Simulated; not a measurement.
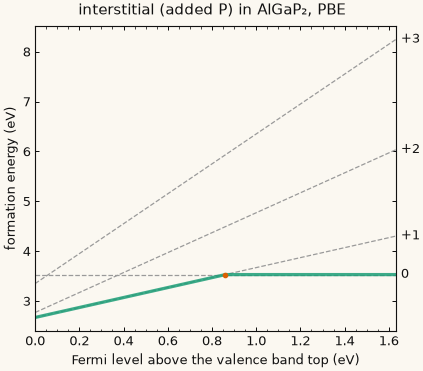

Caption: Formation energy of each charge state against the Fermi level for interstitial (added P) in AlGaP₂. The thick line follows the lowest charge state; the axis spans the host's computed gap.

The stable charge changes at 0.86 eV (+1/0) above the valence band top. Of the charges run, the lowest is +1 at the valence band top, +1 at mid-gap and 0 at the conduction band bottom, 1.63 eV higher. With the Fermi level at mid-gap the formation energy is 3.5 eV against the elements' standard states.

Computed with an electronic-structure code: charge states of a point defect in a periodic supercell, each relaxed, energies over the elements' standard states with the Fermi level at the host's valence band top, point-charge and potential alignment terms added, no band filling term, levels over that top; plane waves with PAW datasets; energies extrapolated to zero smearing. Level: PBE, allowed.

```json
{"setting": "host atoms in supercell", "value": "32"}
{"setting": "wave cutoff", "value": "420 eV"}
{"setting": "k mesh", "value": "2×2×2"}
{"setting": "occupations", "value": "Gaussian"}
{"setting": "smearing width", "value": "0.01 eV"}
{"setting": "k shift", "value": "(0.5, 0.5, 0.5) (mesh steps)"}
{"setting": "start displacement", "value": "0.06 Å"}
{"setting": "defect kind", "value": "interstitial"}
{"setting": "removed element", "value": "none"}
{"setting": "added element", "value": "P"}
{"setting": "defect place", "value": "(0, 0.5, 0.75) (fraction of the host cell vector)"}
{"setting": "host gap", "value": "1.632 eV"}
{"setting": "static dielectric xx yy zz", "value": "(11.58, 11.58, 11.63)"}
```

Cell as given: a = 3.896 Å, b = 3.896 Å, c = 5.502 Å, α = 90.00°, β = 90.00°, γ = 90.00°; 4 atoms.

Caveats: a crossing between the sampled k points may be missed; bands overlap; charged cell in a neutralising background; coarse k mesh; fractional moment from partly filled bands; potential alignment in doubt; random start near the defect, other minima possible; small supercell; starting moments lost.

Wall-clock times: PBE single point (32 atoms), 7.1 s on 4 threads of Arm Neoverse V2; PBE relaxation (4 runs, 33 atoms), 5.2 to 27 min each on 4 threads of AMD EPYC 7R43 (Zen 3). Launch command of the longest: `dft run input.yaml --threads 4 --pin off --max-ram 10240MiB --backend cpu --events-out ev --progress --plain --runs-dir out`. The times give a sense of scale, and aren't a controlled comparison. The machines were shared, so the times are rough. The program was a development build.
